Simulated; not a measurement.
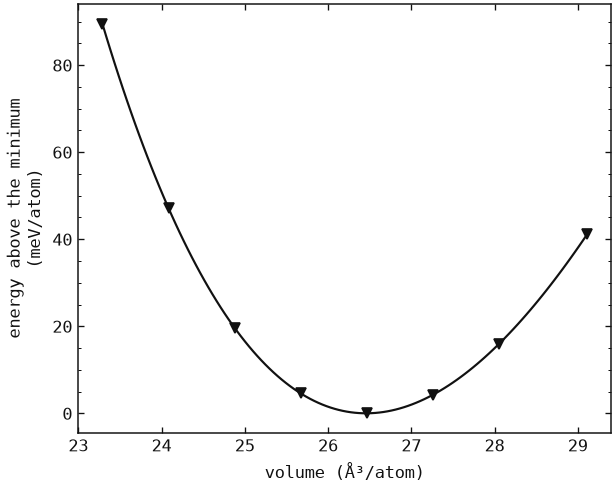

The figure shows the energy above the minimum against volume.

How it was computed, with an electronic-structure code: third-order Birch-Murnaghan fit to density functional energies at scaled volumes of the given relaxed cell, shape and atoms relaxed at each volume (as far as symmetry leaves them free); energies count from the fitted minimum; plane waves with PAW datasets, Γ-centred k mesh. Level: PBE, no spin polarisation.

Question: For which of these solids was it computed?
A. CaSi₂, R-3m (No. 166)
B. Hg, R-3m (No. 166)
C. InP, F-43m (No. 216)

Answer: C, InP: energy above the minimum from 0.0 meV/atom to 89.5 meV/atom, V0 26.46 Å³/atom, B0 59.3 GPa. The others give: Hg, energy above the minimum from −0.8 meV/atom to 19.4 meV/atom, V0 29.65 Å³/atom, B0 9.12 GPa; CaSi₂, energy above the minimum from 0.0 meV/atom to 76.8 meV/atom, V0 22.52 Å³/atom, B0 61.8 GPa.

For Hg, limits of the calculation: poor fit.

For InP, limits of the calculation: a crossing between the sampled k points may be missed; the gap is small or closes, and spin-orbit coupling could change it; narrow smearing for a metal.

Run times: 24 of the runs behind this took 3.4 to 72 s of wall time each (median 25 s), on 1 to 2 threads of Arm Neoverse V1 or Arm Neoverse V2. The hosts were shared, and the program was a development build.
